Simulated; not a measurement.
## Geometry relaxation of Ba6Ti5InO18 (part 3 of 3)

Continued. System: Ba6Ti5InO18 (defect cell, 30 atoms in the cell). Method: DFT PBE, scalar-relativistic, plane waves, PAW, spin-polarised; cutoff 420 eV, 2×2×2 k-mesh, Gaussian smearing of 0.02 eV, collinear spins. The structure derives from a Materials Project entry. It belongs to a series of runs on one base structure; here: In_Ti, charge +0, atoms relaxed at the host's cell.

Trajectory as extended XYZ (Å, eV, eV/Å), 7 of the 8 frames kept, from step=1 to step=8:
```
30
Lattice="3.9725 0.0000 -5.8308 -3.9725 0.0000 -5.8308 0.0000 8.6713 -2.9154" Properties=species:S:1:pos:R:3:forces:R:3 step=1 energy=-64047.08330
Ba    0.0000    5.7809   -5.7825    0.1372  -0.0080  -0.1116
Ba    0.0000    2.8904   -2.8671   -0.1015   0.1232   0.0697
Ba    0.0000    0.0000  -11.6133   -0.1042  -0.1066   0.0524
Ba    0.0000    5.7809  -11.6133   -0.1372  -0.0080  -0.1116
Ba    0.0000    2.8904   -8.6979    0.1015   0.1232   0.0697
Ba    0.0000    8.6713   -8.6979    0.1042  -0.1066   0.0524
In    1.9863    5.7809   -8.6035    0.0000  -0.0335  -6.5203
Ti    1.9863    2.8904   -5.6882    0.0000   0.5212  -0.5563
Ti   -1.9863    8.6713  -11.5189    0.0000  -0.5278  -0.5295
Ti   -1.9863    5.7809   -8.6035    0.0000  -0.0314  -0.1947
Ti   -1.9863    2.8904   -5.6882    0.0000   0.2463   0.0535
Ti    1.9863    8.6713  -11.5189    0.0000  -0.2229   0.0661
O     1.9863    7.1776   -7.3960    0.0000   5.3747   4.5932
O     1.9863    4.2872   -4.4806    0.0000  -0.0218   0.1444
O    -1.9863    1.3967   -7.3960    0.0000   0.1016   0.0597
O    -1.9863    7.1776   -7.3960    0.0000   0.1745   0.1323
O    -1.9863    4.2872   -4.4806    0.0000  -0.8884  -0.9478
O     1.9863    1.3967   -7.3960    0.0000  -0.0358   0.0329
O     1.9863    4.3842   -7.3960    0.0000  -5.3382   4.5836
O     1.9863    1.4937   -4.4806    0.0000  -0.0560   0.0706
O    -1.9863    7.2746  -10.3114    0.0000   0.0364   0.1234
O    -1.9863    4.3842   -7.3960    0.0000  -0.1621   0.1206
O    -1.9863    1.4937   -4.4806    0.0000  -0.0563   0.0292
O     1.9863    7.2746  -10.3114    0.0000   0.8945  -0.9333
O     0.0000    5.7809   -8.8391   -3.4048   0.0051  -0.3032
O     0.0000    2.8904   -5.9237   -0.0611  -0.0782   0.0672
O     0.0000    0.0000   -3.0084   -0.0521   0.0771   0.0619
O     0.0000    5.7809   -3.0084    3.4048   0.0051  -0.3032
O     0.0000    2.8904  -11.7545    0.0611  -0.0782   0.0672
O     0.0000    0.0000   -8.8391    0.0521   0.0771   0.0619
30
Lattice="3.9725 0.0000 -5.8308 -3.9725 0.0000 -5.8308 0.0000 8.6713 -2.9154" Properties=species:S:1:pos:R:3:forces:R:3 step=2 energy=-64048.66220
Ba    0.1110    5.7755   -5.8738   -0.7783   0.0343   0.6371
Ba   -0.0718    2.9681   -2.8220    0.5980  -0.5208  -0.3437
Ba   -0.0708   -0.0672  -11.5812    0.5049   0.4433  -0.2308
Ba   -0.1110    5.7755  -11.7046    0.7783   0.0343   0.6371
Ba    0.0718    2.9681   -8.6527   -0.5980  -0.5208  -0.3437
Ba    0.0708    8.6041   -8.6658   -0.5049   0.4433  -0.2308
In    1.9863    5.7772   -8.6119    0.0000   0.0486  -2.9972
Ti    1.9863    2.8700   -5.6577    0.0000   0.2812  -0.1213
Ti   -1.9863    8.6751  -11.4988    0.0000   0.0550  -0.4499
Ti   -1.9863    5.7830   -8.5892    0.0000   0.0996  -0.2389
Ti   -1.9863    2.8597   -5.7303    0.0000  -0.0165  -0.2137
Ti    1.9863    8.7161  -11.5515    0.0000  -0.4145  -0.1123
O     1.9863    7.3091   -7.3096    0.0000   1.0799   1.4094
O     1.9863    4.2554   -4.4346    0.0000   0.0034  -0.2567
O    -1.9863    1.4154   -7.4035    0.0000   0.3662   0.2966
O    -1.9863    7.1964   -7.3945    0.0000   0.0574   0.1718
O    -1.9863    4.2646   -4.5651    0.0000  -0.0101   0.1550
O     1.9863    1.4009   -7.3830    0.0000  -0.1008   0.0246
O     1.9863    4.2506   -7.3019    0.0000  -1.0671   1.3617
O     1.9863    1.4798   -4.4457    0.0000   0.0527  -0.0628
O    -1.9863    7.2997  -10.2671    0.0000  -0.0393  -0.2071
O    -1.9863    4.3717   -7.3957    0.0000  -0.1490   0.2585
O    -1.9863    1.4785   -4.5124    0.0000  -0.2213   0.3837
O     1.9863    7.3008  -10.3960    0.0000   0.0510   0.0906
O    -0.0837    5.7817   -8.8909   -0.6502  -0.0080   0.0273
O     0.0026    2.8471   -5.9132    0.0021  -0.0051   0.0687
O     0.0015    0.0422   -3.0001   -0.1403   0.0182   0.0956
O     0.0837    5.7817   -3.0601    0.6502  -0.0080   0.0273
O    -0.0026    2.8471  -11.7440   -0.0021  -0.0051   0.0687
O    -0.0015    0.0422   -8.8309    0.1403   0.0182   0.0956
30
Lattice="3.9725 0.0000 -5.8308 -3.9725 0.0000 -5.8308 0.0000 8.6713 -2.9154" Properties=species:S:1:pos:R:3:forces:R:3 step=3 energy=-64049.10911
Ba   -0.0215    5.7807   -5.7828    0.5263  -0.0333  -0.1514
Ba    0.0078    2.9039   -2.8549   -0.1014  -0.0129  -0.0525
Ba   -0.0048   -0.0124  -11.6005   -0.1168   0.0374  -0.0582
Ba    0.0215    5.7807  -11.6136   -0.5263  -0.0333  -0.1514
Ba   -0.0078    2.9039   -8.6856    0.1014  -0.0129  -0.0525
Ba    0.0048    8.6590   -8.6851    0.1168   0.0374  -0.0582
In    1.9863    5.7832   -8.6781    0.0000  -0.0725  -0.4316
Ti    1.9863    2.8778   -5.6725    0.0000   0.8804  -0.7355
Ti   -1.9863    8.6955  -11.5089    0.0000  -1.1153  -0.9456
Ti   -1.9863    5.7812   -8.5841    0.0000  -0.0202  -0.3777
Ti   -1.9863    2.8326   -5.7311    0.0000   0.0472  -0.3002
Ti    1.9863    8.7154  -11.5606    0.0000   0.3197  -0.0617
O     1.9863    7.3568   -7.2771    0.0000   0.1393   0.3568
O     1.9863    4.2764   -4.4667    0.0000  -0.1695   0.0472
O    -1.9863    1.4244   -7.3928    0.0000   0.4485   0.4299
O    -1.9863    7.1952   -7.3847    0.0000   0.1520   0.2813
O    -1.9863    4.2109   -4.5483    0.0000   0.5295   0.3565
O     1.9863    1.4037   -7.3963    0.0000  -0.2361  -0.0945
O     1.9863    4.2092   -7.2835    0.0000  -0.1034   0.3417
O     1.9863    1.4834   -4.4677    0.0000  -0.0203   0.2719
O    -1.9863    7.2965  -10.2988    0.0000   0.2331   0.0424
O    -1.9863    4.3639   -7.3829    0.0000  -0.1188   0.2640
O    -1.9863    1.4668   -4.4898    0.0000  -0.2503   0.1430
O     1.9863    7.3392  -10.3786    0.0000  -0.6169   0.4002
O    -0.1204    5.7800   -8.8964    0.2667   0.0215   0.0560
O     0.0013    2.8398   -5.9186   -0.2328  -0.0869   0.1092
O    -0.0023    0.0512   -3.0010   -0.1310   0.0609   0.1033
O     0.1204    5.7800   -3.0657   -0.2667   0.0215   0.0560
O    -0.0013    2.8398  -11.7494    0.2328  -0.0869   0.1092
O     0.0023    0.0512   -8.8317    0.1310   0.0609   0.1033
30
Lattice="3.9725 0.0000 -5.8308 -3.9725 0.0000 -5.8308 0.0000 8.6713 -2.9154" Properties=species:S:1:pos:R:3:forces:R:3 step=5 energy=-64049.34645
Ba    0.0268    5.7763   -5.8089   -0.0387   0.0230  -0.0300
Ba    0.0032    2.8873   -2.8836    0.0568  -0.0770  -0.0253
Ba   -0.0165    0.0027  -11.6338    0.0664   0.0498  -0.0220
Ba   -0.0268    5.7763  -11.6397    0.0387   0.0230  -0.0300
Ba   -0.0032    2.8873   -8.7144   -0.0568  -0.0770  -0.0253
Ba    0.0165    8.6740   -8.7184   -0.0664   0.0498  -0.0220
In    1.9863    5.7661   -8.7392    0.0000   0.0000  -0.0557
Ti    1.9863    2.9423   -5.7205    0.0000  -0.0761   0.0527
Ti   -1.9863    8.6432  -11.5942    0.0000  -0.0323  -0.0311
Ti   -1.9863    5.7816   -8.5966    0.0000   0.0719   0.3065
Ti   -1.9863    2.8231   -5.7726    0.0000   0.0264   0.1001
Ti    1.9863    8.6996  -11.5802    0.0000  -0.1246   0.0753
O     1.9863    7.3571   -7.2209    0.0000  -0.2503  -0.1586
O     1.9863    4.2777   -4.4383    0.0000   0.0418  -0.0474
O    -1.9863    1.4648   -7.3684    0.0000   0.0498   0.0719
O    -1.9863    7.2047   -7.3552    0.0000  -0.1460  -0.1309
O    -1.9863    4.2437   -4.5448    0.0000  -0.0615   0.1050
O     1.9863    1.3683   -7.3938    0.0000   0.0559   0.0059
O     1.9863    4.2077   -7.2244    0.0000   0.2093  -0.1307
O     1.9863    1.5022   -4.4477    0.0000   0.0375  -0.0536
O    -1.9863    7.3322  -10.2823    0.0000  -0.0839   0.0451
O    -1.9863    4.3681   -7.3501    0.0000   0.1339  -0.1667
O    -1.9863    1.4449   -4.4777    0.0000   0.0430   0.0144
O     1.9863    7.2783  -10.3685    0.0000   0.1165  -0.0118
O    -0.1065    5.7933   -8.8711   -0.1190  -0.0317   0.0900
O    -0.0116    2.8329   -5.8922    0.0873   0.0078  -0.0042
O    -0.0096    0.0541   -2.9782   -0.0123   0.0225  -0.0037
O     0.1065    5.7933   -3.0403    0.1190  -0.0317   0.0900
O     0.0116    2.8329  -11.7230   -0.0873   0.0078  -0.0042
O     0.0096    0.0541   -8.8090    0.0123   0.0225  -0.0037
30
Lattice="3.9725 0.0000 -5.8308 -3.9725 0.0000 -5.8308 0.0000 8.6713 -2.9154" Properties=species:S:1:pos:R:3:forces:R:3 step=6 energy=-64049.36517
Ba    0.0345    5.7741   -5.8154    0.0164  -0.0105   0.0035
Ba    0.0161    2.8768   -2.8870    0.0126   0.0031   0.0097
Ba   -0.0006    0.0110  -11.6383   -0.0254   0.0066   0.0155
Ba   -0.0345    5.7741  -11.6462   -0.0164  -0.0105   0.0035
Ba   -0.0161    2.8768   -8.7178   -0.0126   0.0031   0.0097
Ba    0.0006    8.6824   -8.7230    0.0254   0.0066   0.0155
In    1.9863    5.7643   -8.7596    0.0000  -0.0131   0.1358
Ti    1.9863    2.9423   -5.7292    0.0000   0.0192  -0.0145
Ti   -1.9863    8.6257  -11.6027    0.0000  -0.0047  -0.0439
Ti   -1.9863    5.7881   -8.5703    0.0000  -0.0362  -0.0465
Ti   -1.9863    2.8276   -5.7550    0.0000  -0.0312  -0.0693
Ti    1.9863    8.6926  -11.5625    0.0000   0.0925  -0.0575
O     1.9863    7.3347   -7.2296    0.0000   0.0021   0.0042
O     1.9863    4.2790   -4.4531    0.0000   0.0041   0.0026
O    -1.9863    1.4599   -7.3630    0.0000   0.0006   0.0209
O    -1.9863    7.2042   -7.3506    0.0000   0.0293   0.0448
O    -1.9863    4.2371   -4.5273    0.0000  -0.0093  -0.0220
O     1.9863    1.3835   -7.3974    0.0000  -0.0659  -0.0277
O     1.9863    4.2290   -7.2371    0.0000  -0.0005   0.0081
O     1.9863    1.5021   -4.4620    0.0000  -0.0234  -0.0016
O    -1.9863    7.3240  -10.2849    0.0000   0.0071  -0.0082
O    -1.9863    4.3720   -7.3517    0.0000   0.0014   0.0335
O    -1.9863    1.4520   -4.4754    0.0000   0.0141   0.0038
O     1.9863    7.2901  -10.3554    0.0000   0.0197  -0.0137
O    -0.1145    5.7894   -8.8524    0.0144   0.0043  -0.0167
O    -0.0082    2.8425   -5.8962   -0.0245  -0.0066  -0.0012
O    -0.0095    0.0513   -2.9825   -0.0043   0.0002   0.0147
O     0.1145    5.7894   -3.0217   -0.0144   0.0043  -0.0167
O     0.0082    2.8425  -11.7270    0.0245  -0.0066  -0.0012
O     0.0095    0.0513   -8.8133    0.0043   0.0002   0.0147
30
Lattice="3.9725 0.0000 -5.8308 -3.9725 0.0000 -5.8308 0.0000 8.6713 -2.9154" Properties=species:S:1:pos:R:3:forces:R:3 step=7 energy=-64049.36722
Ba    0.0299    5.7729   -5.8094    0.0042   0.0039  -0.0077
Ba    0.0177    2.8778   -2.8880   -0.0059  -0.0030   0.0040
Ba   -0.0044    0.0109  -11.6414   -0.0015  -0.0008   0.0054
Ba   -0.0299    5.7729  -11.6402   -0.0042   0.0039  -0.0077
Ba   -0.0177    2.8778   -8.7188    0.0059  -0.0030   0.0040
Ba    0.0044    8.6822   -8.7260    0.0015  -0.0008   0.0054
In    1.9863    5.7623   -8.7496    0.0000   0.0002   0.0066
Ti    1.9863    2.9441   -5.7299    0.0000  -0.0064  -0.0050
Ti   -1.9863    8.6244  -11.6093    0.0000  -0.0068   0.0031
Ti   -1.9863    5.7886   -8.5726    0.0000   0.0022   0.0075
Ti   -1.9863    2.8229   -5.7615    0.0000   0.0041   0.0051
Ti    1.9863    8.6982  -11.5699    0.0000  -0.0004  -0.0052
O     1.9863    7.3332   -7.2269    0.0000  -0.0018  -0.0083
O     1.9863    4.2781   -4.4505    0.0000  -0.0076  -0.0024
O    -1.9863    1.4627   -7.3581    0.0000   0.0060   0.0026
O    -1.9863    7.2059   -7.3507    0.0000   0.0035   0.0018
O    -1.9863    4.2355   -4.5278    0.0000  -0.0078  -0.0060
O     1.9863    1.3804   -7.3999    0.0000   0.0065   0.0039
O     1.9863    4.2272   -7.2318    0.0000   0.0029  -0.0054
O     1.9863    1.4976   -4.4612    0.0000   0.0059  -0.0058
O    -1.9863    7.3252  -10.2870    0.0000   0.0015   0.0030
O    -1.9863    4.3757   -7.3492    0.0000  -0.0067   0.0020
O    -1.9863    1.4522   -4.4740    0.0000  -0.0042  -0.0002
O     1.9863    7.2929  -10.3572    0.0000   0.0077  -0.0018
O    -0.1134    5.7904   -8.8547   -0.0018  -0.0013  -0.0001
O    -0.0080    2.8401   -5.8966   -0.0035  -0.0022   0.0015
O    -0.0080    0.0536   -2.9818   -0.0026   0.0039  -0.0008
O     0.1134    5.7904   -3.0239    0.0018  -0.0013  -0.0001
O     0.0080    2.8401  -11.7273    0.0035  -0.0022   0.0015
O     0.0080    0.0536   -8.8126    0.0026   0.0039  -0.0008
30
Lattice="3.9725 0.0000 -5.8308 -3.9725 0.0000 -5.8308 0.0000 8.6713 -2.9154" Properties=species:S:1:pos:R:3:forces:R:3 step=8 energy=-64049.36722
Ba    0.0299    5.7729   -5.8094    0.0042   0.0039  -0.0078
Ba    0.0177    2.8778   -2.8880   -0.0059  -0.0030   0.0040
Ba   -0.0044    0.0109  -11.6414   -0.0015  -0.0008   0.0054
Ba   -0.0299    5.7729  -11.6402   -0.0042   0.0039  -0.0078
Ba   -0.0177    2.8778   -8.7188    0.0059  -0.0030   0.0040
Ba    0.0044    8.6822   -8.7260    0.0015  -0.0008   0.0054
In    1.9863    5.7623   -8.7496    0.0000   0.0002   0.0066
Ti    1.9863    2.9441   -5.7299    0.0000  -0.0064  -0.0050
Ti   -1.9863    8.6244  -11.6093    0.0000  -0.0068   0.0031
Ti   -1.9863    5.7886   -8.5726    0.0000   0.0022   0.0075
Ti   -1.9863    2.8229   -5.7615    0.0000   0.0041   0.0051
Ti    1.9863    8.6982  -11.5699    0.0000  -0.0004  -0.0052
O     1.9863    7.3332   -7.2269    0.0000  -0.0018  -0.0083
O     1.9863    4.2781   -4.4505    0.0000  -0.0076  -0.0024
O    -1.9863    1.4627   -7.3581    0.0000   0.0060   0.0026
O    -1.9863    7.2059   -7.3507    0.0000   0.0035   0.0018
O    -1.9863    4.2355   -4.5278    0.0000  -0.0078  -0.0060
O     1.9863    1.3804   -7.3999    0.0000   0.0065   0.0039
O     1.9863    4.2272   -7.2318    0.0000   0.0029  -0.0054
O     1.9863    1.4976   -4.4612    0.0000   0.0059  -0.0058
O    -1.9863    7.3252  -10.2870    0.0000   0.0015   0.0030
O    -1.9863    4.3757   -7.3492    0.0000  -0.0067   0.0020
O    -1.9863    1.4522   -4.4740    0.0000  -0.0042  -0.0002
O     1.9863    7.2929  -10.3572    0.0000   0.0077  -0.0018
O    -0.1134    5.7904   -8.8547   -0.0018  -0.0013  -0.0001
O    -0.0080    2.8401   -5.8966   -0.0035  -0.0022   0.0015
O    -0.0080    0.0536   -2.9818   -0.0026   0.0039  -0.0008
O     0.1134    5.7904   -3.0239    0.0018  -0.0013  -0.0001
O     0.0080    2.8401  -11.7273    0.0035  -0.0022   0.0015
O     0.0080    0.0536   -8.8126    0.0026   0.0039  -0.0008
```

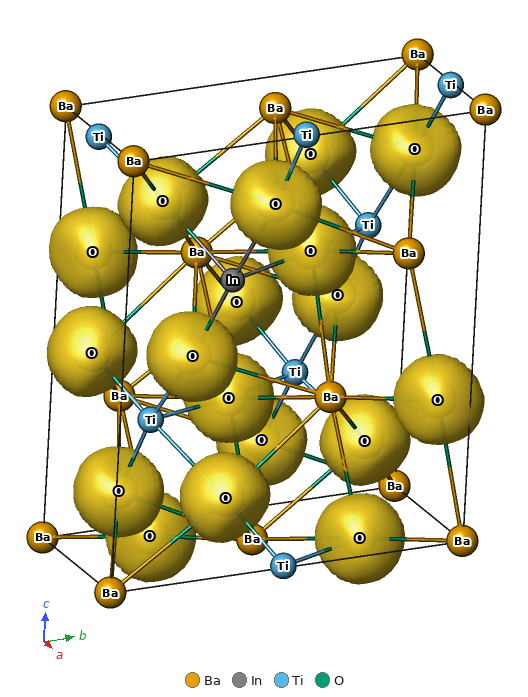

Figure 1. Isosurface of the ELF at 0.7 (yellow), seen slightly off an axis. Only the valence region is drawn (cores and ρ < 0.01 e/Å³ removed). Sticks mark near contacts. The outline is the calculation cell. Profiles from the grid: Ti–O (1.85 Å): the ELF is about 0.25 at the midpoint (a polar contact without a shared pair, in a metal). In–O (2.10 Å): the ELF is about 0.15 at the midpoint (no shared pair; the contact is polar). In a PAW calculation such maps are meaningful between the atoms, not at the nuclei.

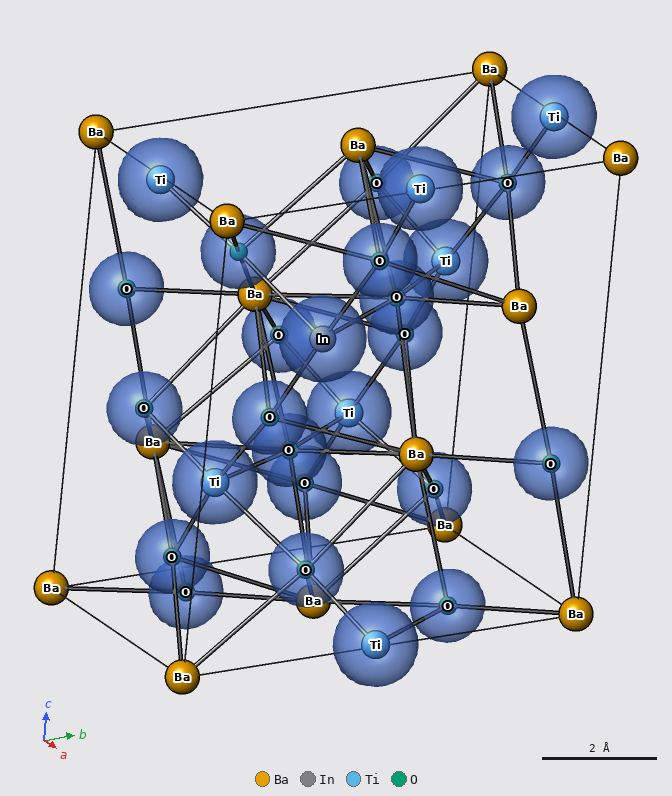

Figure 2. Isosurface of the valence charge density (pseudo) at 1.5 e/Å³ (blue), seen slightly off an axis. Sticks mark near contacts. The outline is the calculation cell. At this value the density breaks into separate islands; it holds about 45 % of the electrons treated as valence (semicore included). It is pinched off along the Ti–O (1.85 Å), In–O (2.10 Å), Ba–O (2.78 Å) and Ti–O (1.89 Å) contacts. On the grid the lowest density along these lines, outside the cores, is 0.96 e/Å³ (Ti–O, 1.85 Å), 0.58 e/Å³ (In–O, 2.10 Å), 0.19 e/Å³ (Ba–O, 2.78 Å) and 0.82 e/Å³ (Ti–O, 1.89 Å).

Results in brief:

| quantity | value |
| --- | --- |
| outcome | converged |
| electrons treated | 241 |
| free energy | −64049.3672 eV |
| Fermi energy | 9.695 eV |
| gap on the k-point mesh | none (metallic) |
| net moment of the cell | 0.50 μB |
| integrated absolute moment | 0.65 μB |
| final volume | 401.70 Å³ |
| largest force (length of the vector) at the end | 0.010 eV/Å |
| hardware | 8 threads of Arm Neoverse V1, 24 GiB of memory available, shared host |
| wall time | 2.4 min (CPU time 19 min) |
| peak memory | 2 GiB |

The k-point mesh may be coarse for a cell of this size, so the results may not be converged.
